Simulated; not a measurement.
Consider Hf2Si.

Space group I4/mcm; the calculation finds a residual pressure of about 2 GPa at this fixed cell. The cell comes from a database of computed structures, not from a measurement.

```yaml
crystal:
  lattice:
    - [6.55070, 0.00000, 0.00000]
    - [0.00000, 6.55070, 0.00000]
    - [0.00000, 0.00000, 5.16565]
  atoms:
    - { symbol: Hf, position: [0.65649, 0.84351, 0.00000] }
    - { symbol: Hf, position: [0.15649, 0.34351, 0.50000] }
    - { symbol: Hf, position: [0.84351, 0.34351, 0.00000] }
    - { symbol: Hf, position: [0.34351, 0.84351, 0.50000] }
    - { symbol: Hf, position: [0.34351, 0.15649, 0.00000] }
    - { symbol: Hf, position: [0.84351, 0.65649, 0.50000] }
    - { symbol: Hf, position: [0.15649, 0.65649, 0.00000] }
    - { symbol: Hf, position: [0.65649, 0.15649, 0.50000] }
    - { symbol: Si, position: [0.50000, 0.50000, 0.25000] }
    - { symbol: Si, position: [0.00000, 0.00000, 0.75000] }
    - { symbol: Si, position: [0.00000, 0.00000, 0.25000] }
    - { symbol: Si, position: [0.50000, 0.50000, 0.75000] }
```

All numbers below come from DFT PBE, scalar-relativistic, plane waves, PAW.

**Which states lie at the band edges, or at the Fermi level if it is a metal?**

The calculation finds no gap at the Fermi level.
The states at the Fermi level: Hf 5d (85 %) by Löwdin projection on a minimal orbital set; in space Hf about 80 % and Si about 20 %.

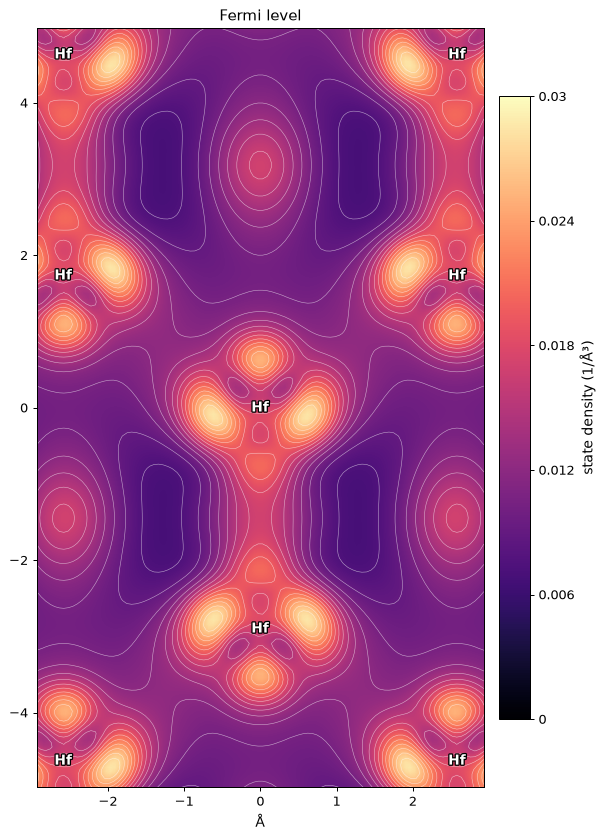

Computed densities of these states (window −0.25 to +0.25 eV about the Fermi level) on the (110) plane of the conventional cell.

Core electrons are frozen (PAW), so the fields are smoothed inside the atomic spheres.

Cost of the run: 26 s on 2 threads of Arm Neoverse V1, with other jobs on the host, peak memory 0.63 GiB.
